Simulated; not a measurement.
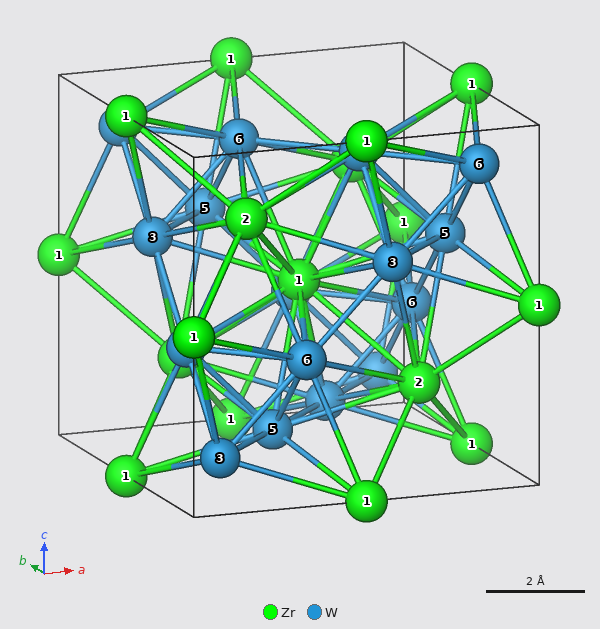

Reference structure: solid ZrW2 (set up in Fd-3m). Style: ball-and-stick. Shown: the conventional cell (4 times the calculation's cell), slightly off an axis. Lengths and directions refer to the drawn axes.

Level of theory: DFT r2SCAN, scalar-relativistic, plane waves, PAW. Settings: plane-wave cutoff 500 eV; k-point mesh 8 × 8 × 8; occupations gaussian; smearing width 0.1 eV; no spin polarisation.

The variant: All lengths are scaled by +1.0 % (volume +3.0 %), the atoms keeping their fractional coordinates. No relaxation follows.

Question: What does the calculation give for the changed structure?

Answer: Energy change: +11.0 meV per atom. The pressure goes from 0.0 to −6.2 GPa. All forces vanish by symmetry. Both are metals. Among the bonded contacts that change: Zr–Zr 3.304 → 3.337 Å, W–Zr 3.163 → 3.195 Å, W–W 2.698 → 2.724 Å. The space group stays Fd-3m (No. 227).

Time and hardware: of two timed runs behind this (r2SCAN single point; inputs of 6 atoms), the shorter took 19 s of wall time and the longer 1.8 min, on one thread of Arm Neoverse V2. The hosts were shared, so the times are rough. The program was a development build.
